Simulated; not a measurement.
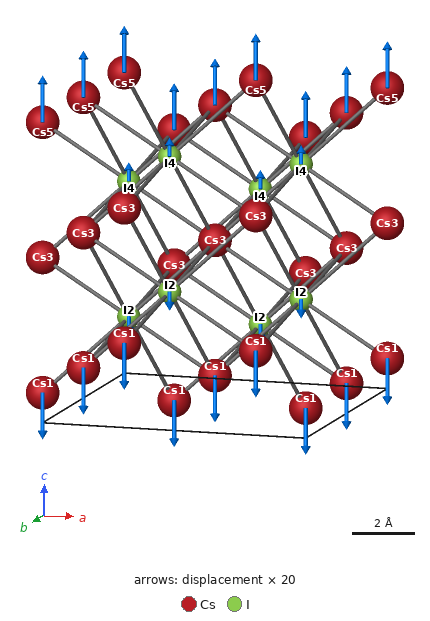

This is a relaxation of a slab of composition Cs3I2 (cut from the Pm-3m phase). The starting structure is drawn; blue arrows show the displacements, 20 times their true length.

The picture is a ball-and-stick view of the 2 × 2 repeat of the cell, outlined in the plane, without the vacuum, seen from a free direction.

Case: (1 0 0) slab, atoms relaxed. The slab is the (1 0 0) face of CsI.

Method: DFT PBEsol, scalar-relativistic, plane waves, PAW. Set-up: plane-wave cutoff 420 eV; k-point mesh 6 × 6 × 1; occupations gaussian; smearing width 0.05 eV; no spin polarisation; dipole correction; atoms relaxed in a fixed cell; force threshold 0.02 eV/Å; at most 60 steps.

What happened in the run?

Answer. The largest moves relative to the structure's centre, 0.078 Å, are those of Cs1 and Cs5. Cs5 goes along the normal (+c). Largest moves by element: Cs 0.078 Å, I 0.032 Å. The cell doesn't change. Among the contacts that change: Cs1–I2 3.900 → 3.927 Å, Cs3–I4 3.900 → 3.918 Å. Over 2 geometry steps the energy falls by 4.2 meV per cell of the calculation. The largest force component goes from 0.058 to 0.00074 eV/Å.

Limits of the set-up: the cell has an odd number of electrons but was run without spin polarisation.

Cost: the PBEsol relaxation behind this (5 atoms in its input) took 47 s on one thread (processor not recorded). The program was a development build.
